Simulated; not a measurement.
```yaml
crystal:
  lattice:
    - [4.98596, 0.00000, 0.00000]
    - [-2.49298, 4.25496, 0.00000]
    - [0.00000, 0.00000, 23.55282]
  atoms:
    - { symbol: Ti, position: [0.00000, 0.50000, 0.36089] }
    - { symbol: Ge, position: [0.66813, 0.83626, 0.36089] }
    - { symbol: Ge, position: [0.33187, 0.16374, 0.36089] }
    - { symbol: Ti, position: [0.50000, 0.00000, 0.45363] }
    - { symbol: Ge, position: [0.83187, 0.66374, 0.45363] }
    - { symbol: Ge, position: [0.16813, 0.33626, 0.45363] }
    - { symbol: Ti, position: [0.50000, 0.50000, 0.54646] }
    - { symbol: Ge, position: [0.17433, 0.83050, 0.54939] }
    - { symbol: Ge, position: [0.82567, 0.16950, 0.54939] }
    - { symbol: Ti, position: [0.00000, 0.00000, 0.63834] }
    - { symbol: Ge, position: [0.34900, 0.66619, 0.64618] }
    - { symbol: Ge, position: [0.65100, 0.33381, 0.64618] }
```

Relaxed with some atoms or directions held in place (force components of up to 0.6 eV/Å remain); computed without spin polarisation.

Level of theory: DFT PBE+D3(BJ), scalar-relativistic, plane waves, PAW.

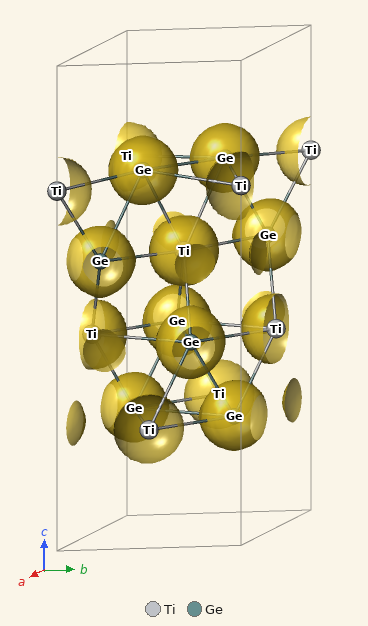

TiGe₂ (slab). Isosurface of the valence pseudo-density at 0.5 e/Å³ (yellow), seen slightly off an axis. Sticks mark near contacts.

Core electrons are frozen (PAW), and the valence fields are smoothed inside the atomic spheres.

What does this surface tell about the bonding?

Answer. At this value the density breaks into separate islands; it holds about 75 % of the electrons treated as valence (semicore included). It bridges none of the near contacts. It is pinched off along the sampled Ti–Ge (2.56 Å), Ge–Ge (2.62 Å), Ti–Ge (2.61 Å) and Ti–Ge (2.66 Å) contacts. On the grid the lowest density along these lines, outside the cores, is 0.33 e/Å³ (Ti–Ge, 2.56 Å), 0.35 e/Å³ (Ge–Ge, 2.62 Å), 0.31 e/Å³ (Ti–Ge, 2.61 Å) and 0.28 e/Å³ (Ti–Ge, 2.66 Å).

Time and hardware: a run of the PBE+D3(BJ) relaxation behind this (12 atoms in its input) needed 4.4 min on 2 threads of Intel Xeon Platinum 8488C (Sapphire Rapids), with a peak memory of 1.4 GiB. Launch command: `dft run input.yaml --threads 2 --pin off --max-ram 5120MiB --backend cpu --events-out ev --progress --plain --runs-dir out`. The host was shared, and the program was a development build.
